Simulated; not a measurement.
# Geometry relaxation, with input and output: MoTe₂ (part 2 of 2)

The same run, continued: MoTe₂ (slab, 3 atoms in the cell); DFT PBE+D3(BJ), scalar-relativistic, plane waves, PAW, no spin polarisation; cutoff 420 eV, 12×12×1 k-mesh, Gaussian smearing of 0.02 eV. The structure derives from an entry of the Crystallography Open Database. It belongs to a series of runs on one base structure; here: biaxial strain +0.020, atoms relaxed.

Geometry of the input (Å; fractional positions):
```
3.5740  0.0000  0.0000
-1.7870  3.0951  0.0000
0.0000  0.0000  33.2702
Te 0.3333  0.6667  0.4454
Mo 0.6667  0.3333  0.5000
Te 0.3333  0.6667  0.5546
```

```
NSCF: frozen V_eff on 25 k-points
WARN: The output density's exchange-correlation potential varies sharply where the density is thin. Do not read a vacuum level from v_tot or v_xc, or from such a field of the output density. On a cell that repeats whose density bears no net charge and no dipole along the vacuum's axis use v_es (v_loc + v_h of the components); under efield.dipole_correction with no amplitude use v_es + v_field, which holds any external_charges[].barrier, or the levels of the report's work_function block, which leave it out; under a non-zero efield.amplitude the vacuum is tilted and has no level; on a cell that repeats and bears such a dipole with no correction it is tilted too, and efield.dipole_correction with no amplitude gives each side of its ramp a level where efield: is served; in a cell that repeats whose density bears a net charge (total_charge, or a fill off its count) it is curved and has none; of a slab under crystal.periodic whose density bears no net charge use v_es, which has a level on each side, short of where the two are joined; of another it falls or rises all the way out and has none; of a slab beside external_charges read slab_vacuum_level instead, which it has where they leave it neutral. The grid or the basis barely resolves most such structure, and the values can differ between equally converged runs; as a rule a tighter scf.convergence.dr2_threshold does not remove it. Where the density itself ripples (under the LDA too) a higher basis.ecutwfc lessens it. The files hold the spikes' plane waves up to the density's cutoff. Files: v_tot_of_output_density and the like, and their columns of v_z.tsv (output.write_potential); v_xc_of_output_density and the like, and their columns of v_comp_z.tsv (output.write_potential_components). Measured: with its Gaussian average of σ = 0.25 Å subtracted twice, the exchange-correlation potential is over 0.1 eV at 3 of the grid points where the equally averaged density (valence and model cores) is under 1e-3 e/Å³, and 0.114 eV at the most among them, at an averaged density of 6.3e-10 e/Å³. See output.write_potential in the manual, Limitations
SCF converged after 5 iterations
Free energy (F): -18917.887614 eV
Harris-Foulkes:  -18917.887614 eV  (|F-HF|=1.94e-9)
Internal energy: -18917.887614 eV  (E = F + TS)
E sigma→0 (E₀):  -18917.887614 eV
Fermi energy:    -4.401313 eV
--- Per-component energies (eV) ---
  E_band       = -1361.480817
  E_kinetic    = 802.730861
  E_local      = -115771.370082  (includes V_loc(G=0)·N_el)
  E_nonlocal   = -476.387946
  E_hartree    = 57712.937690
  E_xc         = -431.924675
  E_vxc        = -437.115017  (∫ρ·V_xc dr)
  E_paw        = -12526.942218  (= ΣΔE_a)
  E_vpaw       = -905.212446  (= ΣTr[D̂ρ^β])
  E_aug_tail   = -0.000349  (compensation charges beyond the density's cutoff)
  E_ewald      = 51774.230583
  E_disp       = -1.161477  (pairwise vdW)
  E_smearing   = -0.000000  (= −TS)
  E_closure    = 0.000000  (closes the sum)
  Σ components = -18917.887614   (vs F -18917.887614, Δ=0.00e0)
--- Forces (eV/Å), atoms counted from 1 ---
  atom   1  Te     0.00000000    -0.00000000    -0.00164159
  atom   2  Mo     0.00000000     0.00000000     0.00000000
  atom   3  Te     0.00000000    -0.00000000     0.00164159
  max |Σ_I F_I| component: 2.31e-17 eV/Å
--- 2D stress c σ (N/m, compression-positive) ---
       -1.981521       0.000000       0.000000
        0.000000      -1.981521       0.000000
        0.000000       0.000000       0.000000
  P = ½ c Tr σ = -1.9815 N/m
--- Band table (eV; the first three rows and the last of 19) ---
  k-point 0: bands = ["-65.5959", "-41.3997", "-41.3997", "-41.3885", "-41.3885", "-41.3309", "-41.3309", "-41.3198", "-41.3198", "-41.3059", "-41.2963", "-39.7288", "-39.6205", "-39.6205", "-17.4032", "-16.4355", "-9.7888", "-6.6055", "-6.6055", "-6.5109", "-5.8235", "-5.8235", "-5.2793", "-1.9042 (-1.9042°)", "-1.9042 (-1.9042°)", "-1.6185", "-1.6185", "-0.6861"]
  k-point 1: bands = ["-65.5954", "-41.3990", "-41.3983", "-41.3895", "-41.3873", "-41.3315", "-41.3311", "-41.3215", "-41.3199", "-41.3054", "-41.2957", "-39.7246", "-39.6287", "-39.6220", "-17.3117", "-16.3728", "-9.6879", "-6.8138", "-6.7295", "-6.5299", "-5.9476", "-5.6999", "-5.2944", "-2.2774", "-2.1420", "-1.8183", "-1.8177", "-0.5144"]
  k-point 2: bands = ["-65.5940", "-41.3970", "-41.3945", "-41.3924", "-41.3841", "-41.3330", "-41.3316", "-41.3259", "-41.3202", "-41.3041", "-41.2939", "-39.7134", "-39.6509", "-39.6259", "-17.0463", "-16.1914", "-9.4095", "-7.3690", "-7.1702", "-6.3154", "-6.2522", "-5.6951", "-5.3936", "-2.9348", "-2.7521", "-2.2802", "-1.6278", "-0.2005"]
  k-point 18: bands = ["-65.5876", "-41.4022", "-41.3831", "-41.3785", "-41.3780", "-41.3494", "-41.3377", "-41.3248", "-41.3245", "-41.3001", "-41.2858", "-39.7212", "-39.6803", "-39.6605", "-15.2533", "-14.9897", "-9.3156", "-9.1757", "-8.6248", "-7.8267", "-7.7537", "-6.5737", "-4.9140", "-3.8886", "-2.9559", "-2.4272", "-0.9163", "0.1580"]
  ° read free of the cell's end (the report's vacuum.weakly_bound_levels)
--- Relaxed structure (4 steps of the walk, 3 accepted, 0 SCFs on fresh bases) ---
  F+E_penalty+E_count = -18917.88761375 eV   max|allowed force component| = 1.642e-3 eV/Å
  cell:  # Å, volume = 368.0340 Å³
    - [3.573970037477239, 2.8867423553463586e-11, 0.0]
    - [-1.7869850187636198, 3.0951488448052777, 0.0]
    - [0.0, 0.0, 33.2702079551]
  atoms:
    - { symbol: Te, position: [0.3333333333333333, 0.6666666666666666, 0.44617035694897306] }
    - { symbol: Mo, position: [0.6666666666666666, 0.3333333333333333, 0.49999999999999994] }
    - { symbol: Te, position: [0.3333333333333333, 0.6666666666666666, 0.553829643051027] }
```

**Trajectory as extended XYZ (Å, eV, eV/Å), 4 frames, from step=1 to step=4**
```
3
Lattice="3.5740 0.0000 0.0000 -1.7870 3.0951 0.0000 0.0000 0.0000 33.2702" Properties=species:S:1:pos:R:3:forces:R:3 step=1 energy=-18917.87868
Te    0.0000    2.0634   14.8181    0.0000   0.0000   0.3409
Mo    1.7870    1.0317   16.6351    0.0000   0.0000   0.0000
Te    0.0000    2.0634   18.4521    0.0000   0.0000  -0.3409
3
Lattice="3.5740 0.0000 0.0000 -1.7870 3.0951 0.0000 0.0000 0.0000 33.2702" Properties=species:S:1:pos:R:3:forces:R:3 step=2 energy=-18917.82275 accepted=F
Te    0.0000    2.0634   14.9110    0.0000   0.0000  -0.9991
Mo    1.7870    1.0317   16.6351    0.0000   0.0000   0.0000
Te    0.0000    2.0634   18.3592    0.0000   0.0000   0.9991
3
Lattice="3.5740 0.0000 0.0000 -1.7870 3.0951 0.0000 0.0000 0.0000 33.2702" Properties=species:S:1:pos:R:3:forces:R:3 step=3 energy=-18917.88750
Te    0.0000    2.0634   14.8412    0.0000   0.0000   0.0393
Mo    1.7870    1.0317   16.6351    0.0000   0.0000   0.0000
Te    0.0000    2.0634   18.4290    0.0000   0.0000  -0.0393
3
Lattice="3.5740 0.0000 0.0000 -1.7870 3.0951 0.0000 0.0000 0.0000 33.2702" Properties=species:S:1:pos:R:3:forces:R:3 step=4 energy=-18917.88761
Te    0.0000    2.0634   14.8442    0.0000   0.0000  -0.0016
Mo    1.7870    1.0317   16.6351    0.0000   0.0000   0.0000
Te    0.0000    2.0634   18.4260    0.0000   0.0000   0.0016
```

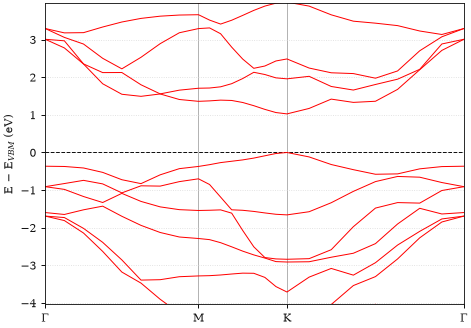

Fig. 1: Band structure along Γ–M–K–Γ, with energies from the valence-band top. There is a gap of 1.03 eV on this path, direct, at K.

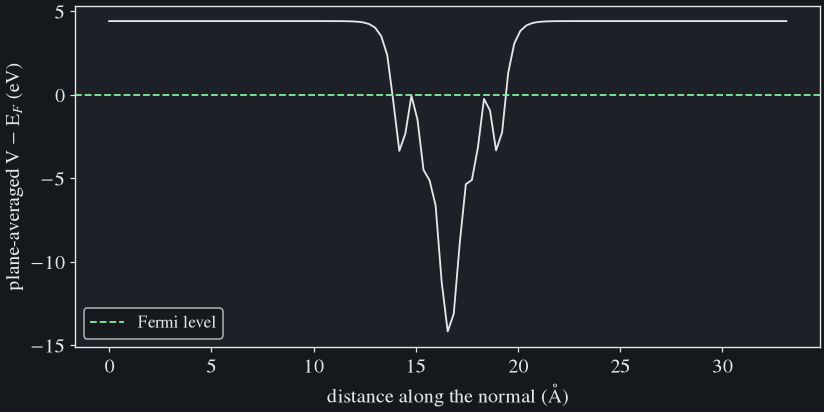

Fig. 2: Plane average of the electrostatic potential energy of an electron across the cell, from the Fermi level. The vacuum level lies 4.40 eV above the Fermi level.

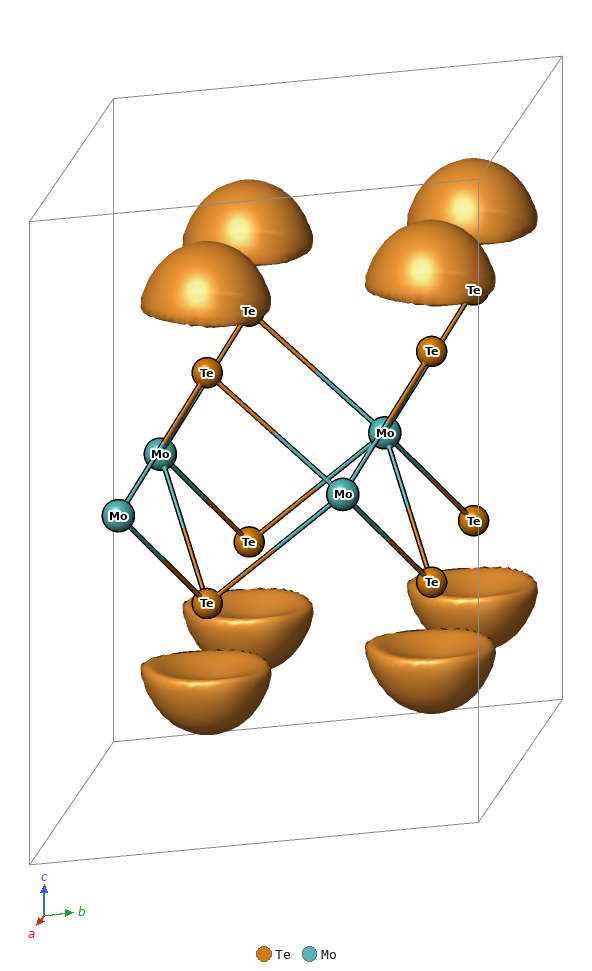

Fig. 3: Isosurface of the ELF at 0.75 (orange), seen slightly off an axis. Core shells and regions of very low density are left out. Sticks mark near contacts. Values along some short contacts: Te–Mo (2.73 Å): the ELF is about 0.55 at the midpoint. In a PAW calculation such maps are meaningful between the atoms, not at the nuclei.

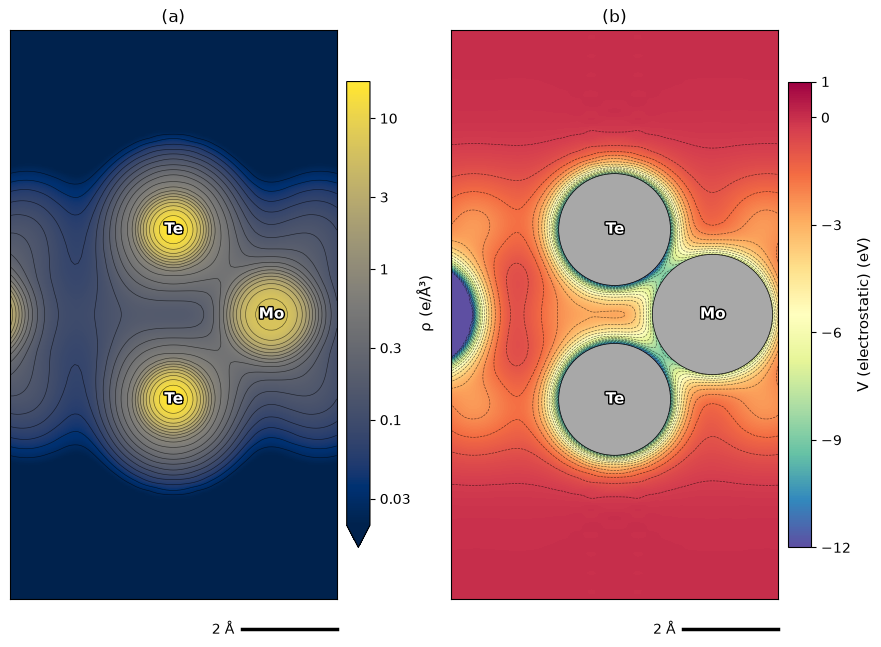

Fig. 4: (a) valence electron density; (b) electrostatic potential (local pseudopotential plus Hartree) felt by an electron on the (110) plane of the calculation cell, a cut from vacuum to vacuum. Grey discs, where drawn, cover atomic cores. Atoms in the plane: Te and Mo. Te–Mo (2.73 Å): ρ at the midpoint is about 0.45 e/Å³. The density dies away to nearly zero in the vacuum.

**Key numbers**

```csv
quantity,value
outcome,converged
electrons treated,46
free energy,−18917.8876 eV
"vacuum level above the Fermi level, top face",4.40 eV
"vacuum level above the Fermi level, bottom face",4.40 eV
Fermi energy,−4.401 eV
gap on the k-point mesh,1.03 eV
gap on the band path,1.03 eV
final volume,368.03 Å³
vacuum level above the Fermi level (upper face),4.40 eV
largest force (length of the vector) at the end,0.002 eV/Å
hardware,"2 threads of Intel Xeon @ 2.50GHz (Skylake/Cascade Lake), 32 GiB of memory available, shared host"
wall time,78 s (CPU time 2.5 min)
peak memory,0.68 GiB
```

**Notes**

The program warns: the SCF threshold is looser than advised for the printed stress; the exchange-correlation potential is rough where the density is thin. Spin-orbit coupling is left out, which matters for Te.
